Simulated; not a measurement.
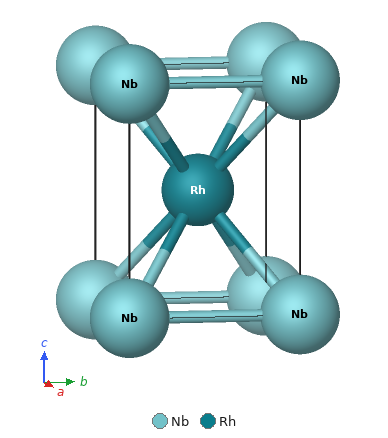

Ball-and-stick drawing of the structure, looking slightly off an axis. The conventional unit cell is outlined; an atom on or near a face, edge or corner is repeated at each equivalent position.

- Its composition is NbRh.
- The space group is P4/mmm (No. 123); the lattice is primitive tetragonal.
- The prototype is CuAu (L1₀) type.
- The cell has 2 atoms, namely 1 Nb, 1 Rh.
- The coordination shell of Nb holds eight Rh and four Nb in a cuboctahedral arrangement. The Rh atoms are each bonded to eight Nb and four Rh in a cuboctahedral arrangement.
- The bonds build a three-dimensional framework.

Source of the structure: a structure as deposited in the Crystallography Open Database. It was relaxed with DFT PBEsol, scalar-relativistic, plane waves, PAW under a constraint or pressure on the cell, so some stress remains.

Run time: a run of the PBEsol cell relaxation behind this (2 atoms in its input) took 45 s of wall time on one thread of Arm Neoverse V1, with a peak memory of 0.39 GiB. The host was shared, and the program was a development build.
